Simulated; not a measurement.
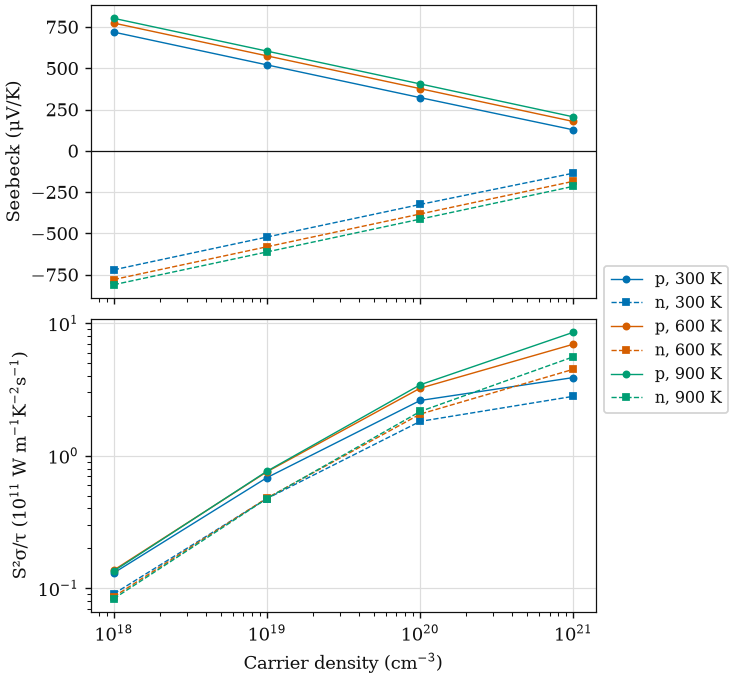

Write a caption with the findings.

Seebeck coefficient and power factor over the relaxation time against doping (rigid bands, constant relaxation time). System: SiC2N4, space group Pn-3m, 14 atoms in the cell. DFT LDA, scalar-relativistic, plane waves, PAW, no spin polarisation, 4×4×4 k mesh.

At 300 K and 10¹⁹ cm⁻³ the Seebeck coefficient is 521 μV/K for holes and −522 μV/K for electrons. At 300 K it goes from 719 to 127 μV/K for holes and from −720 to −135 μV/K for electrons between 10¹⁸ cm⁻³ and 10²¹ cm⁻³, so its size falls as carriers are added. At 10¹⁹ cm⁻³ the hole value goes from 521 to 604 μV/K on heating to 900 K. The largest power factor over τ is for p type at 10²¹ cm⁻³ and 900 K, about 8.5 × 10¹¹ W m⁻¹ K⁻² s⁻¹.

The bands are interpolated from a finite k mesh, so the values are approximate.

Run time: the run behind this (14 atoms in its input, 3 SCF iterations) took 6.8 min on 4 threads of Intel Xeon at 2.5 GHz (Skylake/Cascade Lake), with a peak memory of 2 GiB. The host was shared with other jobs. The program was a development build.
